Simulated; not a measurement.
InSe: several calculations on one system

**1. Relaxation**

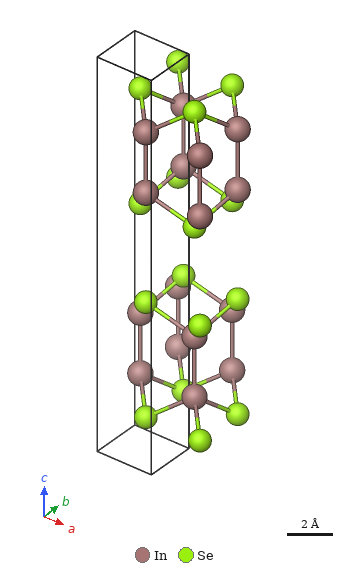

Starting structure of a crystal of InSe (set up in P6_3/mmc). The picture is a ball-and-stick view of the cell of the calculation, repeated 2 × 2 × 1 with one cell outlined, seen from a free direction.

Case: volume × 1.03, shape and atoms relaxed.

Method: DFT PBE, scalar-relativistic, plane waves, PAW.

Input file:
```yaml
crystal:
  lattice:
    - [4.1301221312, 0.0, 0.0]
    - [-2.0650610656, 3.5767906863, 0.0]
    - [0.0, 0.0, 18.5852356572]
  atoms:
    - { symbol: In, position: [0.3333333333, 0.6666666667, 0.1732335415] }
    - { symbol: In, position: [0.6666666667, 0.3333333333, 0.6732335415] }
    - { symbol: In, position: [0.3333333333, 0.6666666667, 0.3267664585] }
    - { symbol: In, position: [0.6666666667, 0.3333333333, 0.8267664585] }
    - { symbol: Se, position: [0.3333333333, 0.6666666667, 0.6041695144] }
    - { symbol: Se, position: [0.6666666667, 0.3333333333, 0.1041695144] }
    - { symbol: Se, position: [0.3333333333, 0.6666666667, 0.8958304856] }
    - { symbol: Se, position: [0.6666666667, 0.3333333333, 0.3958304856] }
basis:
  ecutwfc: 420
kpoints:
  mp_grid: { grid: [12, 12, 2] }
hamiltonian:
  xc: pbe
scf:
  occupations: { method: gaussian, width: 0.02 }
output:
  forces: true
  stress: true
  eigenvalues: true
  write_density: true
  write_potential: true
  elf: true
  volumetric_format: npy
relax:
  adjacent_minimum: "off"
  f_tol: 0.01
  max_steps: 30
  cell: { stress_tol: 0.1, fix: [volume] }
```

Run as
```bash
dft run input.yaml --threads 2 --pin off --max-ram 5120MiB --backend cpu --events-out ev --progress --plain --runs-dir out
```

Question: Where does the relaxation end?

Answer: The largest moves relative to the cell, 0.080 Å, are those of Se5, Se6, Se7 and Se8. Se7 goes along −c. By element the largest moves are Se 0.080 Å, In 0.043 Å. The drawn cell changes at constant volume: a = b 4.130 → 4.089 Å (−1.0 %), c 18.585 → 18.963 Å (+2.0 %). Some distances before and after: In1–In3 2.853 → 2.826 Å, In1–Se6 2.708 → 2.682 Å. The space group stays P6_3/mmc (No. 194). The energy falls by 3.5 meV per atom in 3 accepted moves (5 points after the start). Largest force component: 0.2 eV/Å at the start, 0.0029 eV/Å at the end. The pressure goes from −1.10 to −0.03 GPa. The line search rejected the trial step at point 1 of the run, counted from 0. The SCF was repeated once at an unchanged geometry on a basis and grid sized afresh for the cell, which shifted the energy by less than 0.05 meV per atom at most.

History of the run:

```
step  E − E(0), meV/atom  largest force component, eV/Å  pressure, GPa                      note
   0                0.00                         0.2001          -1.10                          
   1                4.34                         0.3032           0.94                  rejected
   2               -3.15                         0.0044          -0.26                          
   3               -3.43                         0.0134          -0.06                          
   4               -3.47                         0.0028          -0.03                          
   5               -3.47                         0.0029          -0.03  same geometry, new basis
```

After the run, drawn alike:

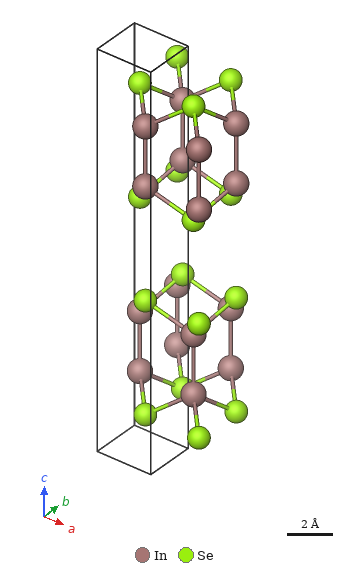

Limits of the set-up: without a dispersion correction the spacing of layers or molecules that only dispersion holds together is unreliable.

**2. Relaxation**

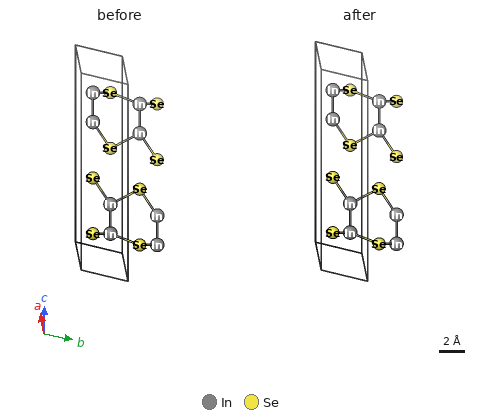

The structure of crystalline InSe (set up in P6_3/mmc) before (left) and after (right) a relaxation, at one scale.

A ball-and-stick model of the cell of the calculation, repeated 1 × 2 × 1 with one cell outlined, seen from a free direction.

Case: volume × 1.06, shape and atoms relaxed.

Computed with an electronic-structure code, DFT PBE, scalar-relativistic, plane waves, PAW. Set-up: plane-wave cutoff 420 eV; k-point mesh 12 × 12 × 2; occupations gaussian; smearing width 0.02 eV; no spin polarisation; cell relaxed at fixed volume; force threshold 0.01 eV/Å; at most 30 steps.

Summarise the run.

The largest moves relative to the cell, 0.076 Å, are those of Se atoms. Largest moves by element: Se 0.076 Å, In 0.040 Å. The drawn cell changes at constant volume: a = b 4.128 → 4.090 Å (−0.9 %), c 19.146 → 19.505 Å (+1.9 %). Near-neighbour distances that change, for instance: In–In 2.853 → 2.827 Å, In–Se 2.707 → 2.682 Å. The space group stays P6_3/mmc (No. 194). The energy falls by 25.4 meV per cell of the calculation in 3 accepted moves (5 points after the start). The largest force component goes from 0.19 to 0.0014 eV/Å. Pressure: −1.07 GPa at the start and −0.08 GPa at the end. The line search rejected the trial step at point 1 of the run, counted from 0. At 1 point the geometry stayed and the basis and grid were re-selected for the new cell (energy shift of less than 0.05 meV per cell of the calculation at most each time).

Limits of the set-up: without a dispersion correction the spacing of layers or molecules that only dispersion holds together is unreliable.

**3. A change**

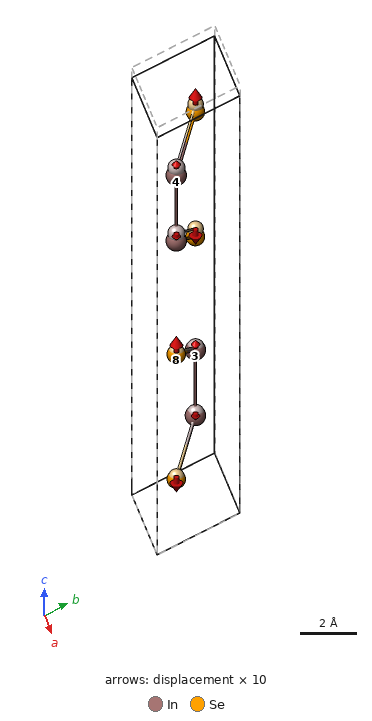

Crystalline InSe (set up in P6_3/mmc), drawn pale, and a changed version of it, drawn solid. The red arrows show how the atoms are displaced (without the part that the change of the cell carries along), magnified 10 times. Style: ball-and-stick. Shown: the cell of the calculation, from a free direction.

Computed with DFT PBE, scalar-relativistic, plane waves, PAW. (plane-wave cutoff 420 eV; k-point mesh 12 × 12 × 2; occupations gaussian; smearing width 0.02 eV; no spin polarisation)

**What was done to the structure, and with what result?**

The volume is changed by −3.0 %. The cell's shape and the atoms are relaxed at that volume. The energy changes by less than 1 meV per atom. Pressure: 0.0 GPa before, 0.2 GPa after. The volume changes by −3.0 %, with a = b 4.090 → 4.077 Å (−0.3 %), c 18.403 → 17.963 Å (−2.4 %). The largest moves relative to the cell, 0.069 Å, are those of Se atoms. By element the largest moves are Se 0.069 Å, In 0.032 Å. The space group stays P6_3/mmc (No. 194).

Limits of the set-up: without a dispersion correction the spacing of layers or molecules that only dispersion holds together is unreliable.

Wall time of the runs with 8 atoms in the input: PBE single point, 1.8 min; PBE fixed-volume relaxation (3 runs), 87 s to 2 min each. They ran on 2 threads of Arm Neoverse V2. The times give a sense of scale, and aren't a controlled comparison. The hosts were shared, and the program was a development build.
